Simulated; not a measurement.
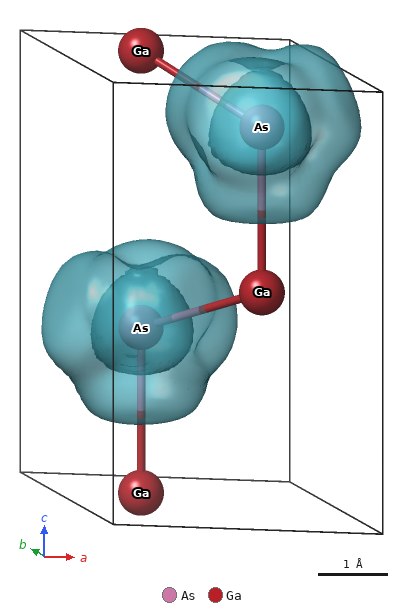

Figure. GaAs. Isosurface of the electron localisation function at 0.6 (cyan), seen slightly off an axis. Only the valence region is drawn (cores and ρ < 0.01 e/Å³ removed). Sticks mark near contacts.

Space group P6₃mc; a structure from a database of computed crystals, not necessarily the ambient phase.

Level of theory: Kohn-Sham DFT of a periodic cell, r2SCAN with D3(BJ), built-in PAW.

Core electrons are frozen (PAW), and the valence fields are smoothed inside the atomic spheres.

Question: Where are the electrons localised?

Answer: The surface consists of two regions on As in which the atom's valence shell and bonds are merged, counted in one cell of 4 atoms. Regions shared between cells count once.

Values along the shortest contacts:
Ga–As (2.44 Å): the ELF peaks at about 0.80 between the atoms: a covalent bond.

The r2SCAN+D3(BJ) cell relaxation behind this (4 atoms in its input) needed 17 s (wall time) on 2 threads of Intel Xeon Platinum 8581C (Emerald Rapids), with a peak memory of 0.62 GiB. The host was shared with other jobs. The program was a development build.
